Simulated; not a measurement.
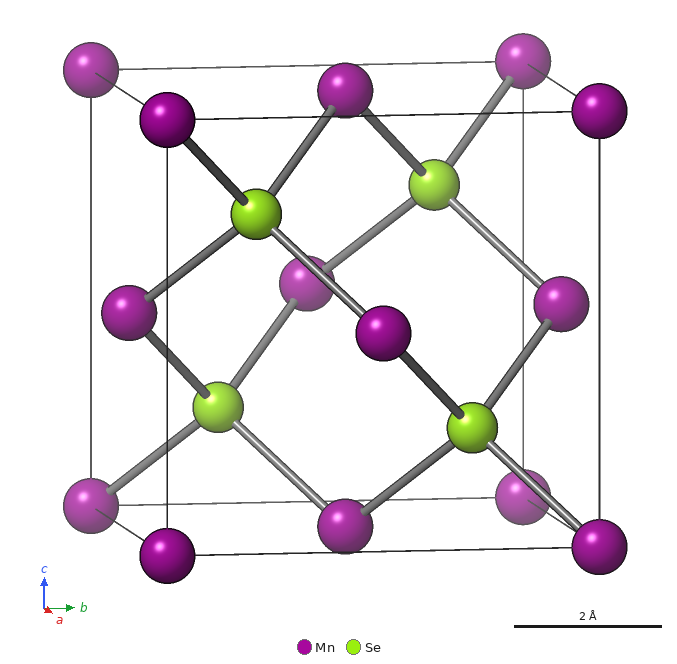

The crystal in a ball-and-stick representation, seen slightly off an axis. The conventional unit cell is drawn as a box.

Contacts drawn as bonds: Mn–Se up to 3.26 Å (cut-off distances).

Formula?

Answer. MnSe. The cell holds 4 Mn, 4 Se, counting shared atoms by their share.

Lattice type?

Answer. Face-centred cubic.

Name the space group.

Answer. F-43m (No. 216), with Mn on 4a and Se on 4c.

What structure family is shown?

Answer. Zinc blende (sphalerite type).

How is Se coordinated?

Answer. Four Mn in a tetrahedral arrangement at about 2.6 Å.

The model was built from a structure as deposited in the Crystallography Open Database. Earlier steps of the study may have refined or changed the cell and positions. It went into a calculation with the program.

Timing: the run behind this (2 atoms in its input, 2 SCF iterations) took 21 s (wall time) on one thread (processor not recorded). The program was a development build.
